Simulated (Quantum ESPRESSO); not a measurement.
# A series of single points on TlCl

System: TlCl (Pm-3m, 2 atoms in the cell).
Method: Kohn-Sham DFT of a periodic cell, LDA, GBRV 1.5 LDA, no spin polarisation (Quantum ESPRESSO 7.5).

The 7 runs differ only in the geometry, by an even scaling of the cell at fixed fractional positions. The structure derives from an entry of the Crystallography Open Database.

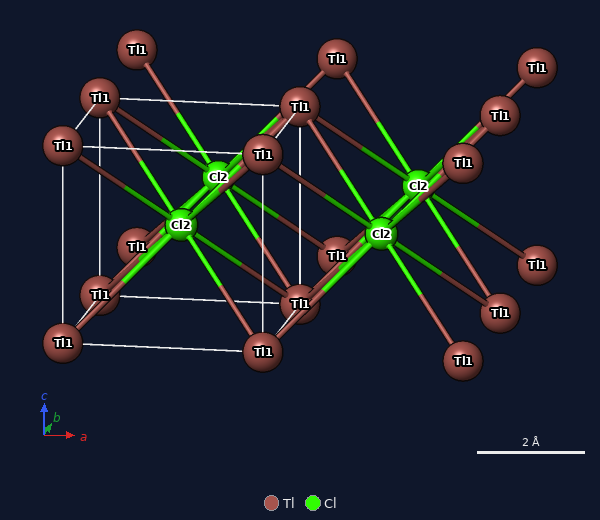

Figure 1. The structure of run 4 (ball-and-stick view of the cell of the calculation, repeated 2 × 2 × 1, seen slightly off an axis; atoms are numbered from 1 in the order of the input).

## Input of run 4
```
&CONTROL
  calculation = 'scf'
  prefix = 'pwscf'
  outdir = './tmp'
  pseudo_dir = './pseudo'
  tstress = .true.
  disk_io = 'nowf'
/
&SYSTEM
  ibrav = 0
  nat = 2
  ntyp = 2
  ecutwfc = 45
  ecutrho = 360
  nbnd = 16
  occupations = 'smearing'
  smearing = 'fd'
  degauss = 0.00367493
/
&ELECTRONS
  conv_thr = 4d-10
  electron_maxstep = 120
  mixing_beta = 0.5
/
ATOMIC_SPECIES
Tl   204.3800 tl_lda_v1.2.uspp.F.UPF
Cl    35.4500 cl_lda_v1.4.uspp.F.UPF
CELL_PARAMETERS angstrom
   3.8340000000    0.0000000000    0.0000000000
   0.0000000000    3.8340000000    0.0000000000
   0.0000000000    0.0000000000    3.8340000000
ATOMIC_POSITIONS crystal
Tl     0.0000000000    0.0000000000    0.0000000000
Cl     0.5000000000    0.5000000000    0.5000000000
K_POINTS automatic
7 7 7 0 0 0
```

Command:
```bash
OMP_NUM_THREADS=1 mpirun -n 2 pw.x -nk 2 -in pw.in > pw.out
```

Run 3 differs from it as follows:
```diff
-   3.8340000000    0.0000000000    0.0000000000
-   0.0000000000    3.8340000000    0.0000000000
-   0.0000000000    0.0000000000    3.8340000000
+   3.8082676810    0.0000000000    0.0000000000
+   0.0000000000    3.8082676810    0.0000000000
+   0.0000000000    0.0000000000    3.8082676810
```

## Results, with one run withheld

```tsv
run	volume per atom (Å³)	free energy per atom, from the lowest run given (meV)	pressure (GPa)	gap on the mesh (eV)
1	26.488	0.00	−1.83	2.28
2	27.052	6.91	−2.42	2.31
3	27.615	?	?	?
4	28.179	26.27	−3.35	2.35
5	28.743	38.13	−3.71	2.37
6	29.306	51.26	−4.04	2.40
7	29.870	65.43	−4.32	2.42
```

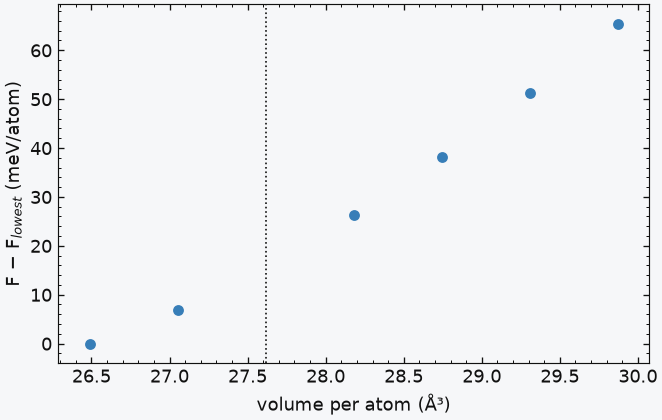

Figure 2. Free energy per atom of the runs given; the dotted line marks run 3.

What should run 3 give?

A cubic polynomial in V^(−2/3) (the Birch–Murnaghan form), fitted to the 6 runs given, misses them by at most 0.03 meV per atom. With x = V^(−2/3) − 0.10786 Å⁻², it reads F = 27.262 − 7910.3 x + 4.3047e+05 x² + 3.1031e+06 x³ (meV per atom). At run 3 it gives 15.75 meV per atom, and the run itself gives 15.80. The slope of the fit gives a pressure −dF/dV of −2.76 GPa there, and the run prints −2.90 GPa. The two needn't agree exactly: the fit is approximate, and the printed stress is taken on a finite basis. The fit has no minimum inside this range. The gap on the mesh goes, without turning, from 2.28 eV in run 1 to 2.42 eV in run 7; run 3 has 2.33 eV. These are gaps of this functional on this mesh, which can miss the band edges; they aren't the measured gap.

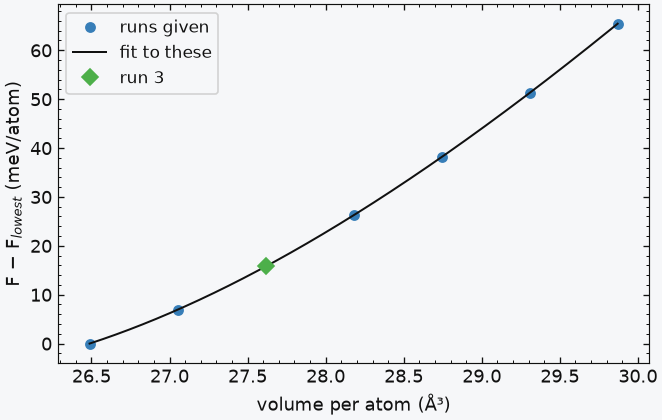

Figure 3. The fit and the withheld run.

## Some lines of the output (run 3)
```
[...]
     number of k points=    20  Fermi-Dirac smearing, width (Ry)=  0.0037
     total energy              =    -178.26358640 Ry
     total energy              =    -178.28279401 Ry
     total energy              =    -178.28388157 Ry
     total energy              =    -178.28396080 Ry
     total energy              =    -178.28396920 Ry
     total energy              =    -178.28396949 Ry
     total energy              =    -178.28396957 Ry
     total energy              =    -178.28396958 Ry
     the Fermi energy is     6.2992 ev
!    total energy              =    -178.28396958 Ry
     The total energy is F=E-TS. E is the sum of the following terms:
     Computing stress (Cartesian axis) and pressure
          total   stress  (Ry/bohr**3)                   (kbar)     P=      -29.01
```

Notes on the run: negative rho. Spin–orbit coupling is left out, which matters for Tl.

Cost: 7 timed runs behind this (LDA single point; inputs of 2 atoms) needed 7.6 to 9.3 s of wall time each (median 8.2 s), on 2 MPI ranks of Arm Neoverse V2. The hosts were shared, so the times are rough.
